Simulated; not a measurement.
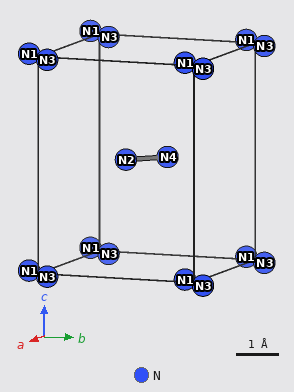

Starting structure of crystalline N (set up in P4_2/mnm) (coarse preliminary run). Style: ball-and-stick. Shown: the cell of the calculation, slightly off an axis.

The calculation used an electronic-structure code, DFT r2SCAN, scalar-relativistic, plane waves, PAW.

Input
```yaml
crystal:
  lattice:
    - [4.08406197, 0.0, 0.0]
    - [0.0, 4.08406197, 0.0]
    - [0.0, 0.0, 5.34591325]
  atoms:
    - { symbol: "N", position: [0.9042752, 0.9042752, 0.0] }
    - { symbol: "N", position: [0.5957248, 0.4042752, 0.5] }
    - { symbol: "N", position: [0.0957248, 0.0957248, 0.0] }
    - { symbol: "N", position: [0.4042752, 0.5957248, 0.5] }
basis:
  ecutwfc: 500
kpoints:
  mp_grid: { grid: [6, 6, 4] }
hamiltonian:
  xc: r2scan
scf:
  occupations: { method: gaussian, width: 0.1 }
output:
  forces: true
  stress: true
  eigenvalues: true
relax:
  adjacent_minimum: "off"
  f_tol: 0.05
  max_steps: 80
  cell: { stress_tol: 0.5 }
```

Command:
```bash
dft run input.yaml --threads 1 --pin off --max-ram 2560MiB --backend cpu --events-out ev --progress --plain --runs-dir out
```

Where does the relaxation end?

Answer. The energy falls by 24.2 meV per cell of the calculation in 2 accepted moves (3 points after the start). Largest force component: 1.3 eV/Å at the start, 0.0056 eV/Å at the end. Pressure: −2.30 GPa at the start and 0.09 GPa at the end. At 1 point the geometry stayed and the basis and grid were re-selected for the new cell (energy shift of 0.5 meV per cell of the calculation at most each time). The largest moves relative to the cell, 0.009 Å, are those of N1, N2, N3 and N4. N2 goes along [−1 1 0]. The drawn cell changes as follows: a = b 4.084 → 4.107 Å (+0.6 %), c 5.346 → 5.367 Å (+0.4 %); the volume changes by +1.5 %. Some distances before and after: N1–N3 1.106 → 1.093 Å. The space group stays P4_2/mnm (No. 136). Cost: 9.4 s on 1 thread of Intel(R) Xeon(R) 6975P-C (Granite Rapids), with other jobs on the host, peak memory 0.57 GiB.
